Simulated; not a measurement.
Input

```
crystal:
  lattice:
    - [-0.1016867139, 2.077314299, 2.077314299]
    - [2.077314299, -0.1016867139, 2.077314299]
    - [2.077314299, 2.077314299, -0.1016867139]
  atoms:
    - { symbol: Mg, position: [0.0, 0.0, 0.0] }
    - { symbol: O, position: [0.5, 0.5, 0.5] }
basis:
  ecutwfc: 420
kpoints:
  mp_grid: { grid: [10, 10, 10] }
hamiltonian:
  xc: pbe
scf:
  occupations: { method: gaussian, width: 0.05 }
output:
  forces: true
  stress: true
  eigenvalues: true
  write_density: true
  write_potential: true
  elf: true
  volumetric_format: npy
```

Launched as:

```sh
dft run input.yaml --threads 1 --pin off --max-ram 2560MiB --backend cpu --events-out ev --progress --plain --runs-dir out
```

Below, planes, directions and counts refer to the conventional cell (a = 3.08 Å, b = 3.08 Å, c = 7.02 Å, α = 90.00°, β = 90.00°, γ = 120.00°).

Space group R-3m.

Method: DFT PBE, scalar-relativistic, plane waves, PAW.

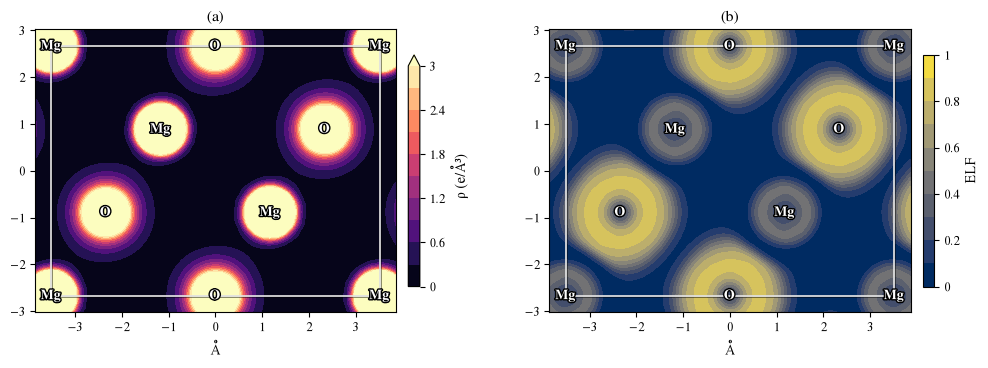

MgO. (a) valence pseudo-density; (b) ELF on the (110) plane of the conventional cell.

The density is the valence pseudo-density of a PAW calculation; it isn't the true density close to the nuclei.

**Read the bonding off the picture.**

The plane passes through Mg and O nuclei.
Mg–O (2.13 Å): the density is about 0.32 e/Å³ at the midpoint; the ELF peaks at about 0.85 in the valence shell of O, 0.6 Å from its nucleus, and is about 0.35 at the midpoint: a largely ionic contact.
Between the atoms the lowest density in this plane is 0.06 e/Å³.

**Metal or insulator at this level of theory?**

It is gapped, with a Kohn–Sham gap of 4.1 eV at the computed k-points, an upper bound to the gap of this method.

Time and hardware: the PBE single point behind this (2 atoms in its input) took 3.5 s (wall time) on one thread of Arm Neoverse N1, with a peak memory of 0.27 GiB. The host was shared, so the time is rough. The program was a development build.
